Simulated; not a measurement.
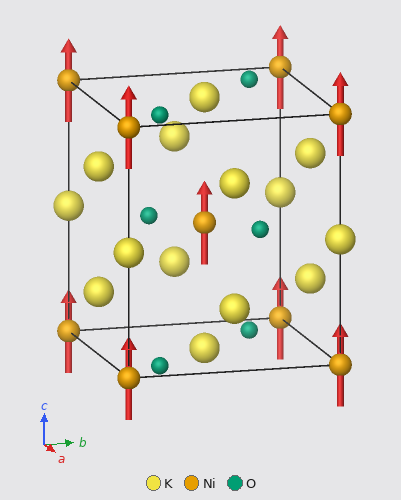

The figure gives a spheres-only picture of the atoms, viewed slightly off an axis. The edges of the simulation cell are marked. Arrows are the site magnetic moments above 0.25 μB (those induced on non-metal atoms are left out); longer means larger, and red and blue are up and down (without spin-orbit coupling the axis itself is arbitrary).

This is the state reached for K₃NiO₂. The calculation used DFT PBE, scalar-relativistic, plane waves, PAW, with a cutoff energy of 420 eV, a 6×6×6 sampling of the Brillouin zone, Gaussian smearing of 0.1 eV, collinear spins.

Question: Which kind of magnetic order is this?

Answer: Ferromagnetic (within this cell). Site moments: 2 Ni +0.7 μB. The net spin moment of the whole cell is 2.0 μB, including what lies between the atoms and on sites without an arrow.

Provenance: a structure listed in the Materials Project. A relaxation with the program, DFT PBE, scalar-relativistic, plane waves, PAW gave the geometry drawn.

Timing: the PBE cell relaxation behind this (12 atoms in its input) took 9.7 min (wall time) on one thread of Arm Neoverse V1, with a peak memory of 1.2 GiB. The host was shared with other jobs. The program was a development build.
